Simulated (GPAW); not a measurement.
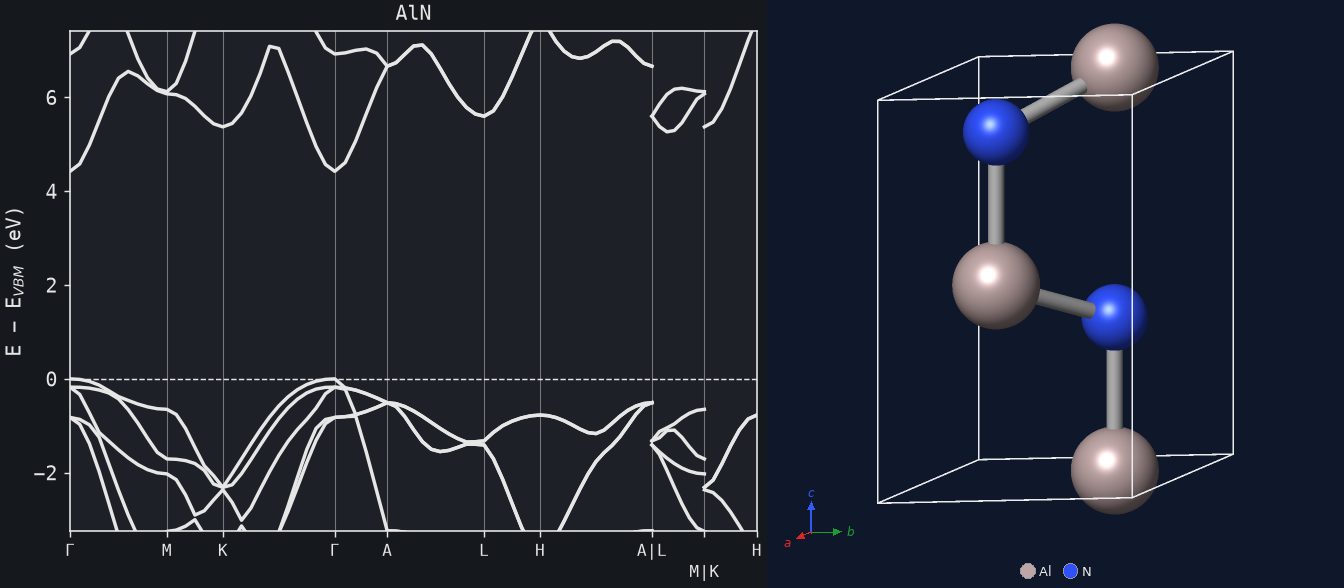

Band structure, beside the structure. Energies are counted from the top of the valence band.

System: wurtzite AlN, space group P6_3mc, 4 atoms in the cell; a = 3.113 Å, c = 4.981 Å (hexagonal axes).

Computed with GPAW 26.7.0: BEEF-vdW, GPAW PAW data sets (gpaw-data 1.2.1), no spin polarisation, no spin-orbit coupling, 7×7×4 k mesh, 800 eV cutoff.

### Read off the fundamental gap and say whether it is direct.

The bands leave a gap. The gap along this path is 4.42 eV and direct: both edges lie at Γ.

### What are the direct gaps at K, Γ and L?

The direct gaps are 7.69 eV at K, 4.42 eV at Γ and 6.92 eV at L.

### How many bands meet at the valence-band top?

The top valence level at Γ is a single band, not degenerate (spin aside). The next level lies only 0.18 eV lower.

The PAW data sets were made with another functional. LDA, GGA and most meta-GGA functionals understate gaps.

Time and hardware: the BEEF-vdW band structure behind this (4 atoms in its input) took 71 s (wall time) on one thread of Arm Neoverse V1. The host was shared with other jobs, which can slow a run.
